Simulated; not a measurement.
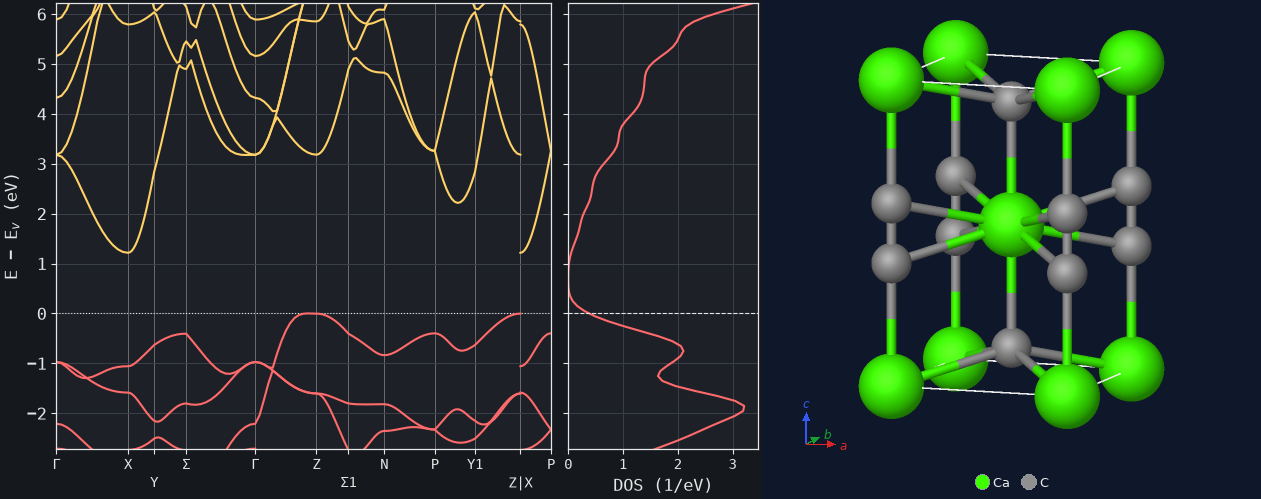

Band structure and density of states of CaC2, space group I4/mmm, 3 atoms in the primitive cell (a = 3.869 Å, c = 6.404 Å (tetragonal axes)), beside the structure. Level of theory: PBEsol, built-in PAW, no spin polarisation, no spin-orbit coupling, 10×10×10 k mesh, 420 eV cutoff, Fermi-Dirac smearing of 0.05 eV. Energies are counted from the top of the valence band. The DOS curve is built from the levels of the k mesh with Gaussians 0.55 eV wide, which also blur the band edges; ripples of that width can come from the mesh.

A semiconductor. The gap along this path is 1.21 eV and indirect, from the valence-band top between Γ and Z to the conduction-band bottom at X; the smallest direct gap is 2.27 eV, at X. At Z the top valence band lies only 0.01 eV lower. The top valence band spans 1.3 eV and the lowest conduction band 3.9 eV. The direct gaps are 5.66 eV at N, 2.27 eV at X and 5.31 eV at Σ1. Within the window shown, the tallest peak of the filled states lies 1.9 eV under the valence-band top, at about 3.2 states per eV and cell.

The PAW data sets were made with another functional. LDA, GGA and most meta-GGA functionals understate gaps. The cell comes from a database of computed structures, and whether it is the stable form of this composition wasn't checked. In reduced coordinates of the cell that was run, X is (0.5, −0.5, 0), Y is (0.5, −0.5, 0.182), Σ is (0.341, −0.341, 0.341), Z is (0.5, 0.5, −0.5), Σ1 is (0.659, 0.341, −0.341), N is (0.5, 0, 0), P is (0.75, −0.25, −0.25) and Y1 is (0.818, 0.182, −0.5).

A run of the PBEsol band structure behind this (3 atoms in its input) needed 9.1 s of wall time on one thread of Intel Xeon at 2.3 GHz. Command: `dft run input.yaml --threads 1 --pin off --max-ram 3584MiB --backend cpu --events-out ev --progress --plain --runs-dir out`. The host was shared, so the time is rough. The program was a development build.
